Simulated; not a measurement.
# Zn₈Sn₈HO₂₄ (cell with a defect): what the fields show

The calculation's input:

```
crystal:
  lattice:
    - [-5.3422875505, -3.0843711554, 4.7366376364]
    - [5.3422875505, -3.0843711554, 4.7366376364]
    - [0.0, 6.1687423107, 4.7366376364]
  atoms:
    - { symbol: Zn, position: [0.2833957696, 0.2833957696, 0.2833957696], spin: 0.143 }
    - { symbol: Zn, position: [0.7833957696, 0.7833957696, 0.2833957696] }
    - { symbol: Zn, position: [0.7833957696, 0.2833957696, 0.7833957696] }
    - { symbol: Zn, position: [0.2833957696, 0.7833957696, 0.7833957696] }
    - { symbol: Zn, position: [0.7833957696, 0.7833957696, 0.7833957696] }
    - { symbol: Zn, position: [0.2833957696, 0.2833957696, 0.7833957696] }
    - { symbol: Zn, position: [0.2833957696, 0.7833957696, 0.2833957696] }
    - { symbol: Zn, position: [0.7833957696, 0.2833957696, 0.2833957696] }
    - { symbol: Sn, position: [0.0018587151, 0.0018587151, 0.0018587151], spin: 0.143 }
    - { symbol: Sn, position: [0.5018587151, 0.5018587151, 0.0018587151] }
    - { symbol: Sn, position: [0.5018587151, 0.0018587151, 0.5018587151] }
    - { symbol: Sn, position: [0.0018587151, 0.5018587151, 0.5018587151] }
    - { symbol: Sn, position: [0.5018587151, 0.5018587151, 0.5018587151] }
    - { symbol: Sn, position: [0.0018587151, 0.0018587151, 0.5018587151] }
    - { symbol: Sn, position: [0.0018587151, 0.5018587151, 0.0018587151] }
    - { symbol: Sn, position: [0.5018587151, 0.0018587151, 0.0018587151] }
    - { symbol: O, position: [0.4100215255, 0.7499832165, 0.5533397733] }
    - { symbol: O, position: [0.9100215255, 0.2499832165, 0.5533397733] }
    - { symbol: O, position: [0.9100215255, 0.7499832165, 0.0533397733] }
    - { symbol: O, position: [0.4100215255, 0.2499832165, 0.0533397733], spin: 0.143 }
    - { symbol: O, position: [0.5533397733, 0.4100215255, 0.7499832165] }
    - { symbol: O, position: [0.0533397733, 0.9100215255, 0.7499832165] }
    - { symbol: O, position: [0.0533397733, 0.4100215255, 0.2499832165] }
    - { symbol: O, position: [0.5533397733, 0.9100215255, 0.2499832165] }
    - { symbol: O, position: [0.7499832165, 0.5533397733, 0.4100215255] }
    - { symbol: O, position: [0.2499832165, 0.0533397733, 0.4100215255] }
    - { symbol: O, position: [0.2499832165, 0.5533397733, 0.9100215255] }
    - { symbol: O, position: [0.7499832165, 0.0533397733, 0.9100215255] }
    - { symbol: O, position: [0.5533397733, 0.2499832165, 0.4100215255] }
    - { symbol: O, position: [0.0533397733, 0.7499832165, 0.4100215255] }
    - { symbol: O, position: [0.0533397733, 0.2499832165, 0.9100215255], spin: 0.143 }
    - { symbol: O, position: [0.5533397733, 0.7499832165, 0.9100215255] }
    - { symbol: O, position: [0.2499832165, 0.4100215255, 0.5533397733] }
    - { symbol: O, position: [0.7499832165, 0.9100215255, 0.5533397733] }
    - { symbol: O, position: [0.7499832165, 0.4100215255, 0.0533397733] }
    - { symbol: O, position: [0.2499832165, 0.9100215255, 0.0533397733], spin: 0.143 }
    - { symbol: O, position: [0.4100215255, 0.5533397733, 0.2499832165] }
    - { symbol: O, position: [0.9100215255, 0.0533397733, 0.2499832165], spin: 0.143 }
    - { symbol: O, position: [0.9100215255, 0.5533397733, 0.7499832165] }
    - { symbol: O, position: [0.4100215255, 0.0533397733, 0.7499832165] }
    - { symbol: H, position: [0.1458333333, 0.1458333333, 0.125], spin: 0.143 }
  host:
    lattice:
      - [2.6711437752, 1.5421855777, 4.7366376364]
      - [-2.6711437752, 1.5421855777, 4.7366376364]
      - [0.0, -3.0843711554, 4.7366376364]
    atoms:
      - { symbol: Zn, position: [0.2833957696, 0.2833957696, 0.2833957696] }
      - { symbol: Zn, position: [0.7833957696, 0.7833957696, 0.7833957696] }
      - { symbol: Sn, position: [0.0018587151, 0.0018587151, 0.0018587151] }
      - { symbol: Sn, position: [0.5018587151, 0.5018587151, 0.5018587151] }
      - { symbol: O, position: [0.8933014643, 0.2133780822, 0.6066649687] }
      - { symbol: O, position: [0.6066649687, 0.8933014643, 0.2133780822] }
      - { symbol: O, position: [0.2133780822, 0.6066649687, 0.8933014643] }
      - { symbol: O, position: [0.1066649687, 0.7133780822, 0.3933014643] }
      - { symbol: O, position: [0.7133780822, 0.3933014643, 0.1066649687] }
      - { symbol: O, position: [0.3933014643, 0.1066649687, 0.7133780822] }
basis:
  ecutwfc: 420
  xc_grid: 2
kpoints:
  mp_grid: { grid: [2, 2, 2], shift: [0.5, 0.5, 0.5] }
hamiltonian:
  xc: pbe
scf:
  occupations: { method: gaussian, width: 0.01 }
output:
  forces: true
  stress: false
  eigenvalues: true
  populations: true
  charged_corrections:
    defect_position: [0.14583333, 0.14583333, 0.125]
    epsilon: [[14.5475, 0.0, 0.0], [0.0, 14.5475, 0.0], [0.0, 0.0, 26.5534]]
  write_density: true
  write_potential: true
  elf: true
  volumetric_format: npy
magnetization:
  spin_polarized: true
relax:
  adjacent_minimum: "off"
  f_tol: 0.025
  max_steps: 45
```

Command:

```sh
dft run input.yaml --threads 4 --pin off --max-ram 10240MiB --backend cpu --events-out ev --progress --plain --runs-dir out
```

The fields are those of the run's last geometry, not of the input's.

Spin-polarised.

The calculation used an electronic-structure code, DFT PBE, scalar-relativistic, plane waves, PAW.

Core electrons are frozen (PAW), and the valence fields are smoothed inside the atomic spheres.

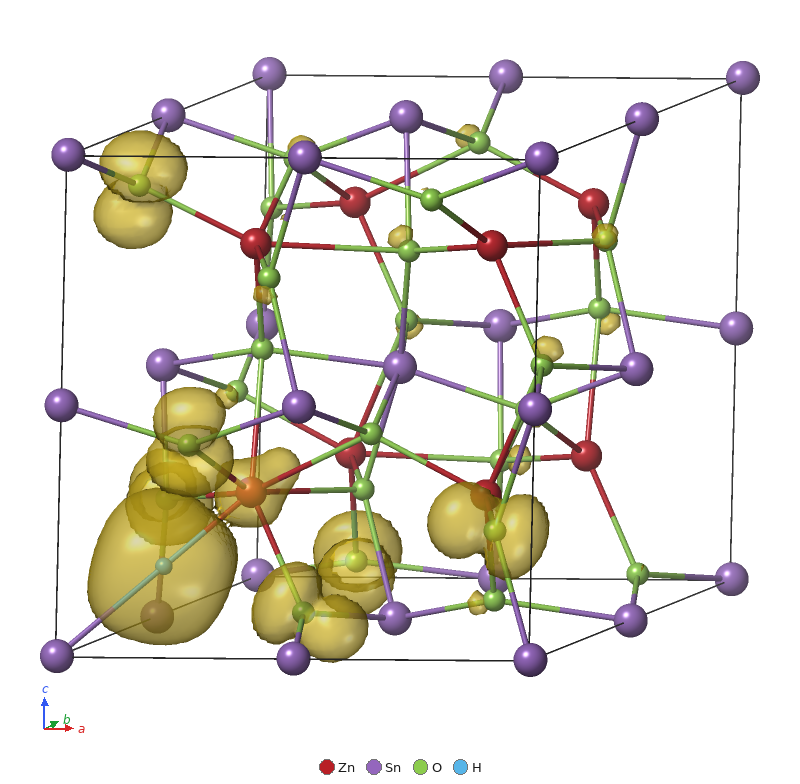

Figure 1. Isosurface of the spin density (up minus down) at +0.008 e/Å³ (yellow), seen slightly off an axis. Sticks mark near contacts.

### Which atoms carry the moments, and with what signs?

The largest spin moments sit on H: +0.4 μB in one cell of 41 atoms, with smaller moments on other sites: O (up to +0.06 μB): with much of the spin spread outside that site. The cell of the calculation (41 atoms) carries 1.0 μB of net spin moment.

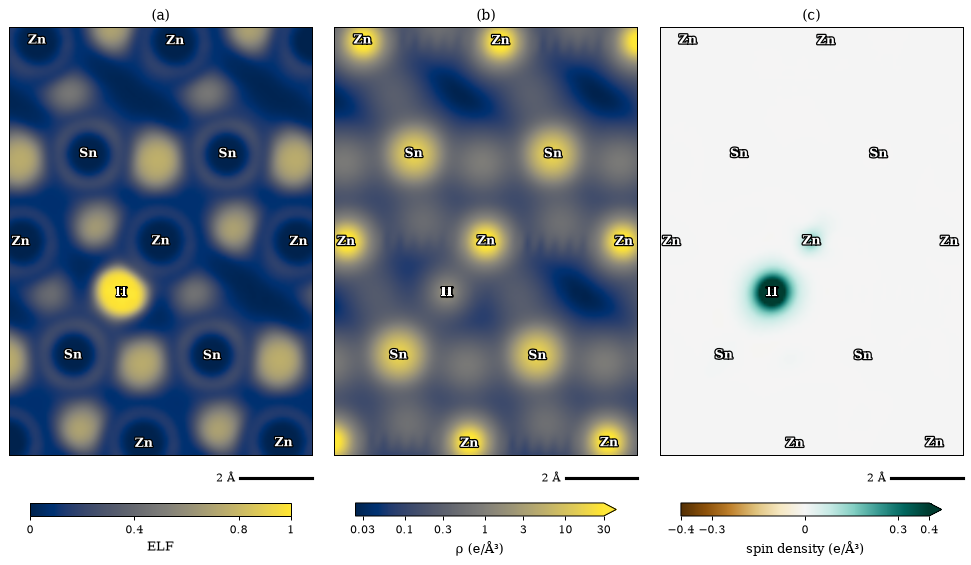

Figure 2. (a) ELF; (b) valence electron density; (c) magnetisation density (up minus down) on the (011̄) plane of the calculation cell.

### What do the fields say about this system?

- Atoms in the plane: Zn, Sn and H.
- Atoms just off the plane (O, 0.8 Å away) can leave unmarked features too.
- Zn–H (1.81 Å): ρ at the midpoint is about 0.51 e/Å³; the ELF climbs to about 1 towards the hydrogen.
- Sn–H (2.21 Å): ρ is about 0.32 e/Å³ halfway; the ELF climbs to about 1 towards the hydrogen.
- Between the atoms the lowest density in this plane is 0.02 e/Å³.

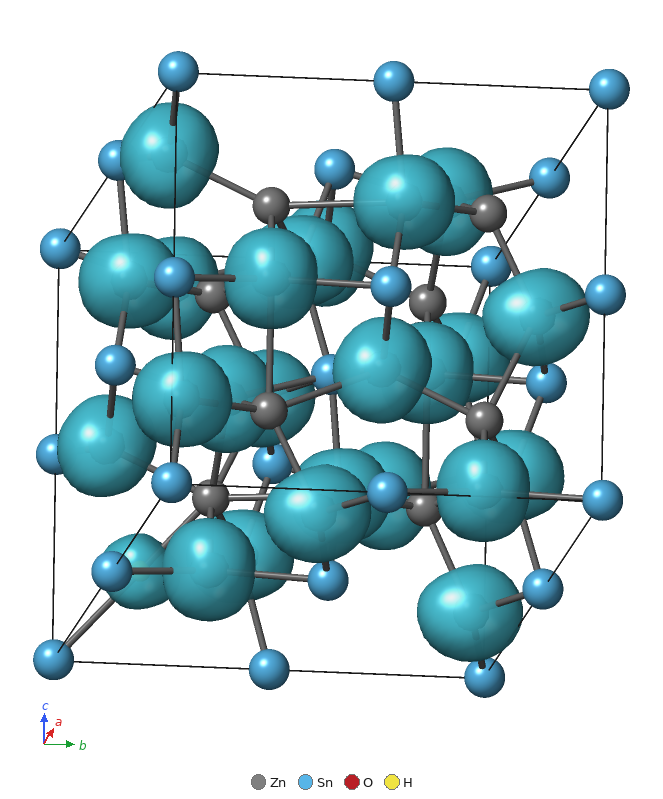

Figure 3. Isosurface of the ELF at 0.65 (cyan), seen at an oblique angle. Core shells and regions of very low density are left out. Sticks mark near contacts.

### Describe the localisation domains.

The ELF exceeds this value in one region around a hydrogen nucleus and 24 regions wrapped around O (the valence shell of each), counted in one cell of 41 atoms. Any copies at cell faces, edges or corners count once. Along the contacts the grid gives the following. Zn–O (2.01 Å): the ELF peaks at about 0.85 in the valence shell of O, 0.6 Å from its nucleus, and is about 0.25 at the midpoint: no localised pair shows between them.

### Metal or insulator at this level of theory?

It is gapped, with a Kohn–Sham gap of 0.99 eV on the k-point mesh, an upper bound to the gap of this method.

The PBE relaxation behind this (41 atoms in its input) took 6.4 min on 4 threads of Intel Xeon Platinum 8375C (Ice Lake), with a peak memory of 2.4 GiB. The machine was shared, and the program was a development build.
